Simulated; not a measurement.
# Single-point calculation of ZrSe₂

- system: ZrSe₂ (slab, 6 atoms in the cell)
- method: DFT PBE+D3(BJ), scalar-relativistic, plane waves, PAW, no spin polarisation

The structure derives from an entry of the Crystallography Open Database.

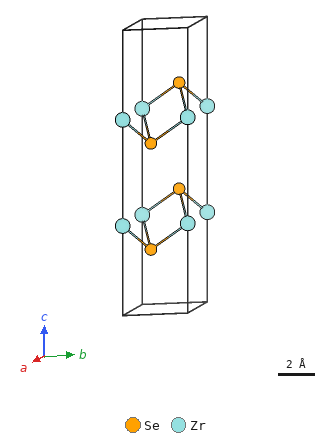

*The structure as given in the input (ball-and-stick view of the cell of the calculation, with the vacuum cut short, seen slightly off an axis).*

Near neighbours in the crystal (not all of them lie inside the picture): Se has 3 Zr at 2.68 Å; Zr has 6 Se at 2.68 Å.

## Input file
```yaml
crystal:
  lattice:
    - [3.7361353443, 0.0, 0.0]
    - [-1.8680676721, 3.2355881201, 0.0]
    - [0.0, 0.0, 44.4653039474]
  atoms:
    - { symbol: Se, position: [0.6666666667, 0.3333333333, 0.3961813914] }
    - { symbol: Zr, position: [0.0, 0.0, 0.4321222645] }
    - { symbol: Se, position: [0.3333333333, 0.6666666667, 0.4680631376] }
    - { symbol: Se, position: [0.6666666667, 0.3333333333, 0.5319368624] }
    - { symbol: Zr, position: [0.0, 0.0, 0.5678777355] }
    - { symbol: Se, position: [0.3333333333, 0.6666666667, 0.6038186086] }
  periodic: [true, true, false]
basis:
  ecutwfc: 420
kpoints:
  mp_grid: { grid: [6, 6, 1] }
hamiltonian:
  xc: pbe
  dispersion: d3bj
scf:
  occupations: { method: gaussian, width: 0.1 }
output:
  forces: true
  stress: true
  eigenvalues: true
```

Machine: 4 threads of Intel Xeon @ 2.70GHz, 189 GiB of memory available, shared host.

Launch command:
```bash
dft run input.yaml --threads 4 --pin off --max-ram 10240MiB --backend cpu --events-out ev --progress --plain --runs-dir out
```

## Output
```
Engine: dft, x86_64-unknown-linux-gnu
Pseudopotentials: kind: paw
Pseudopotential: Se, paw, valence charge 16, recommended cutoff 420 eV (normal), Se.paw
Pseudopotential: Zr, paw, valence charge 12, recommended cutoff 420 eV (normal), Zr.paw
Functional definition: PBE
  parameter kappa = 0.804
  parameter beta = 0.06672455060314922
  exchange = pbe_x(kappa = kappa, mu = beta*pi^2/3)
  correlation = pbe_c(beta = beta)
Crystal: 6 atoms, lattice volume = 537.523 Å³
Basis set: ecut = 420 eV, 10565 PW (Γ), exchange–correlation on 50×50×600 points (8 copies of the dense FFT grid, shifted against one another)
Bands: 53, of which v1, the nominal top of the filled ones, is band 44 counted from 1 (43 counted from 0)
Symmetry: 12 space group operations
Space group: P-3m1 (ITA 164), of the structure as read, at distance tolerance 8.1e-5 Å
k-points: 7 of 36
Non-local potential: Se, projectors of the file, l = 0: 2, l = 1: 2, l = 2: 3, l = 3: 1
Non-local potential: Zr, projectors of the file, l = 0: 3, l = 1: 2, l = 2: 2, l = 3: 2
PAW form: soft (Blöchl's): semilocal exchange-correlation on the pseudo side does not see the compensation charge
PAW one-centre angular grid: Se, 590 points (default); XC on 64 Gauss nodes
PAW one-centre angular grid: Zr, 590 points (default); XC on 64 Gauss nodes
Initial density: superposition of atomic densities (neutral atoms: chi_scale 0, normalization atom), corrected by the library's trained network
Initial wavefunctions: pseudopotential atomic-orbital guess
Functional: x = pbe(κ = 0.804, μ = 0.2195149727645171), c = pbe(β = 0.06672455060314922)
SCF iter   1: F=—  HF=-30254.030371 eV  |F-HF|=—  |Δ(HF+E_count)|=         —  Δρ=8.74e-4  dr2=3.12e-2  ethr=1.77e-3  ⟨swp⟩=11.3  Hψ=1748  notcnv=0
preconditioner: auto → LDOS  [insulator: Δε(μ)=0.245 eV  Ē_g=7.724 eV  σ=0.100 eV  W_gap=0.92  n_scr=70 (ndim 8)  ℏωp=9.1 eV  f_vac=0.715  D(μ)=0.34/eV (n_scr^D=4)  ε∞_Penn≈2.4  β→1.0]
SCF iter   2: F=—  HF=-30254.043078 eV  |F-HF|=—  |Δ(HF+E_count)|=   1.27e-2  Δρ=1.62e-3  dr2=1.50e-1  ethr=3.55e-5  ⟨swp⟩=3.1  Hψ=862  notcnv=0  defer=21
SCF iter   3: F=—  HF=-30254.027009 eV  |F-HF|=—  |Δ(HF+E_count)|=   1.61e-2  Δρ=1.72e-4  dr2=6.00e-4  ethr=3.55e-5  ⟨swp⟩=3.0  Hψ=574  notcnv=0  defer=21
SCF iter   4: F=—  HF=-30254.026907 eV  |F-HF|=—  |Δ(HF+E_count)|=   1.02e-4  Δρ=5.36e-5  dr2=7.68e-5  ethr=6.82e-7  ⟨swp⟩=3.6  Hψ=731  notcnv=0  defer=21
SCF iter   5: F=—  HF=-30254.026825 eV  |F-HF|=—  |Δ(HF+E_count)|=   8.14e-5  Δρ=2.65e-5  dr2=1.57e-5  ethr=8.73e-8  ⟨swp⟩=2.7  Hψ=585  notcnv=0  defer=4
SCF iter   6: F=—  HF=-30254.026824 eV  |F-HF|=—  |Δ(HF+E_count)|=   1.16e-6  Δρ=7.26e-6  dr2=3.86e-7  ethr=1.78e-8  ⟨swp⟩=3.1  Hψ=562  notcnv=0  defer=4
SCF iter   7: F=-30254.026824 eV  HF=-30254.026824 eV  |F-HF|=4.37e-8  |Δ(HF+E_count)|=   1.05e-7  Δρ=2.33e-6  dr2=3.14e-8  ethr=1.14e-10  ⟨swp⟩=16.7  Hψ=2149  notcnv=0
SCF 1 converged in 7 iterations: F = -30254.026824 eV  dr2 = 3.14e-8
  greatest PAW one-centre occupation: 1.000 electrons in one spin orbital (limit 2), on the Se atom at site 3 (counted from 0), in its partial waves of l = 2
```

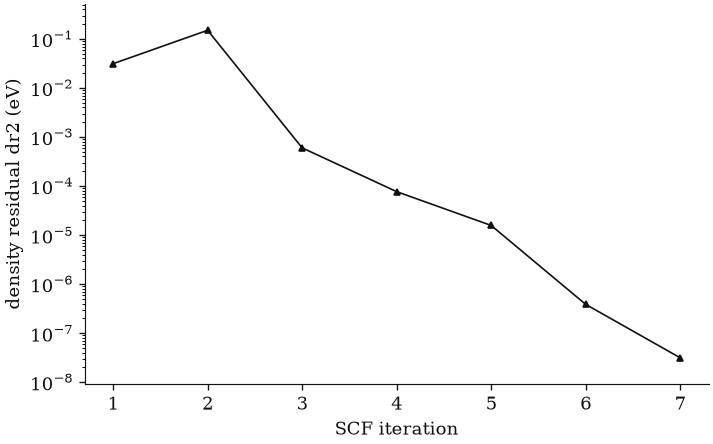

*Convergence of the self-consistent field: density residual dr2 against the SCF iteration.*

The residual comes down, with one marked jump up, by a factor of about 5, at step 2.

```
SCF converged after 7 iterations
Free energy (F): -30254.026824 eV
Harris-Foulkes:  -30254.026824 eV  (|F-HF|=4.37e-8)
Internal energy: -30254.024716 eV  (E = F + TS)
E sigma→0 (E₀):  -30254.025770 eV
Entropy (-TS):   -0.002108 eV (-0.351 meV/atom)
Fermi energy:    -5.351107 eV
--- Per-component energies (eV) ---
  E_band       = -3046.685531
  E_kinetic    = 1142.175920
  E_local      = -432257.169376  (includes V_loc(G=0)·N_el)
  E_nonlocal   = -2228.224179
  E_hartree    = 215177.559779
  E_xc         = -743.013430
  E_vxc        = -778.136247  (∫ρ·V_xc dr)
  E_paw        = -13550.488707  (= ΣΔE_a)
  E_vpaw       = 719.514157  (= ΣTr[D̂ρ^β])
  E_aug_tail   = -0.002319  (compensation charges beyond the density's cutoff)
  E_ewald      = 202207.164910
  E_disp       = -2.027314  (pairwise vdW)
  E_smearing   = -0.002108  (= −TS)
  E_closure    = -0.000000  (closes the sum)
  Σ components = -30254.026824   (vs F -30254.026824, Δ=0.00e0)
--- Forces (eV/Å), atoms counted from 1 ---
  atom   1  Se     0.00000000     0.00000000    -0.02168740
  atom   2  Zr    -0.00000000    -0.00000000     0.02134453
  atom   3  Se    -0.00000000    -0.00000000    -0.01192805
  atom   4  Se     0.00000000     0.00000000     0.01192805
  atom   5  Zr     0.00000000     0.00000000    -0.02134453
  atom   6  Se    -0.00000000    -0.00000000     0.02168740
  max |Σ_I F_I| component: 4.92e-18 eV/Å
--- 2D stress c σ (N/m, compression-positive) ---
        0.815100       0.000000       0.000000
        0.000000       0.815100       0.000000
        0.000000       0.000000       0.000000
  P = ½ c Tr σ = 0.8151 N/m
--- Band table (eV; the first three rows and the last of 7) ---
  k-point 0: bands = ["-54.9285", "-54.9285", "-52.4568", "-52.4568", "-52.4561", "-52.4561", "-52.4539", "-52.4538", "-52.4443", "-52.4443", "-52.4442", "-52.4442", "-52.3702", "-52.3702", "-52.3702", "-52.3702", "-52.3641", "-52.3641", "-52.3627", "-52.3627", "-52.3627", "-52.3627", "-32.9875", "-32.9872", "-32.8614", "-32.8614", "-32.8614", "-32.8614", "-18.7725", "-18.5229", "-17.8577", "-17.5851", "-10.1605", "-9.4252", "-8.0505", "-8.0505", "-8.0091", "-8.0091", "-7.2972", "-6.0897", "-5.5932", "-5.5932", "-5.4580", "-5.4580", "-4.4216", "-4.4216", "-4.4017", "-4.4017", "-4.0017", "-3.6957", "-1.1962", "-1.1962", "-0.9126"]
  k-point 1: bands = ["-54.9254", "-54.9254", "-52.4568", "-52.4565", "-52.4561", "-52.4559", "-52.4538", "-52.4537", "-52.4443", "-52.4441", "-52.4441", "-52.4440", "-52.3702", "-52.3702", "-52.3699", "-52.3699", "-52.3640", "-52.3640", "-52.3627", "-52.3627", "-52.3625", "-52.3625", "-32.9746", "-32.9744", "-32.9151", "-32.9150", "-32.8729", "-32.8729", "-18.5275", "-18.2835", "-17.8132", "-17.5860", "-9.8317", "-9.1766", "-8.7711", "-8.4346", "-7.9588", "-7.8854", "-7.2891", "-7.1370", "-6.5783", "-6.2908", "-6.1316", "-5.9720", "-4.5049", "-4.4811", "-3.6607", "-3.6356", "-3.5233", "-3.1320", "-1.8834", "-1.7216", "-1.3280"]
  k-point 2: bands = ["-54.9192", "-54.9192", "-52.4569", "-52.4561", "-52.4559", "-52.4555", "-52.4535", "-52.4535", "-52.4442", "-52.4440", "-52.4437", "-52.4436", "-52.3701", "-52.3701", "-52.3692", "-52.3692", "-52.3638", "-52.3638", "-52.3627", "-52.3627", "-52.3622", "-52.3622", "-33.0213", "-33.0213", "-32.9477", "-32.9475", "-32.8959", "-32.8959", "-18.0281", "-17.8270", "-17.6543", "-17.5325", "-9.6809", "-9.4445", "-9.2032", "-8.7724", "-8.5387", "-7.9860", "-7.9706", "-7.8549", "-7.1114", "-6.7049", "-6.5053", "-6.5012", "-5.0222", "-4.9194", "-3.0691", "-3.0063", "-2.9241", "-2.6436", "-1.3544", "-1.1354", "-0.7785"]
  k-point 6: bands = ["-54.9145", "-54.9145", "-52.4567", "-52.4567", "-52.4555", "-52.4547", "-52.4533", "-52.4533", "-52.4438", "-52.4438", "-52.4437", "-52.4436", "-52.3702", "-52.3702", "-52.3686", "-52.3686", "-52.3636", "-52.3636", "-52.3624", "-52.3624", "-52.3624", "-52.3624", "-33.0065", "-33.0065", "-33.0063", "-33.0063", "-32.9289", "-32.9288", "-17.5648", "-17.5648", "-17.4685", "-17.4685", "-9.3002", "-9.3002", "-9.2589", "-9.0551", "-9.0551", "-8.9398", "-7.8289", "-7.8180", "-7.8180", "-7.6420", "-7.6420", "-7.4060", "-3.5954", "-3.5668", "-3.2570", "-3.2570", "-2.9639", "-2.9639", "-1.2492", "-1.2492", "-0.7331"]
```

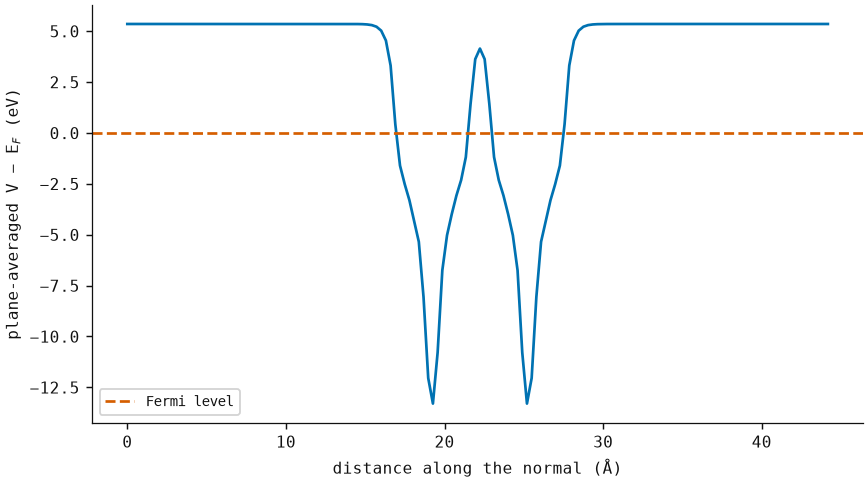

*Plane average of the electrostatic potential energy of an electron across the cell, from the Fermi level.*

The vacuum level lies 5.35 eV above the Fermi level.

## Results in brief

```json
{"quantity": "outcome", "value": "converged"}
{"quantity": "electrons treated", "value": "88"}
{"quantity": "free energy", "value": "−30254.0268 eV"}
{"quantity": "vacuum level above the Fermi level, top face", "value": "5.35 eV"}
{"quantity": "vacuum level above the Fermi level, bottom face", "value": "5.35 eV"}
{"quantity": "Fermi energy", "value": "−5.351 eV"}
{"quantity": "gap on the k-point mesh", "value": "0.23 eV"}
{"quantity": "vacuum level above the Fermi level (upper face)", "value": "5.35 eV"}
{"quantity": "largest force (length of the vector)", "value": "0.022 eV/Å"}
{"quantity": "wall time", "value": "5.7 s (CPU time 19 s)"}
{"quantity": "peak memory", "value": "1.1 GiB"}
```
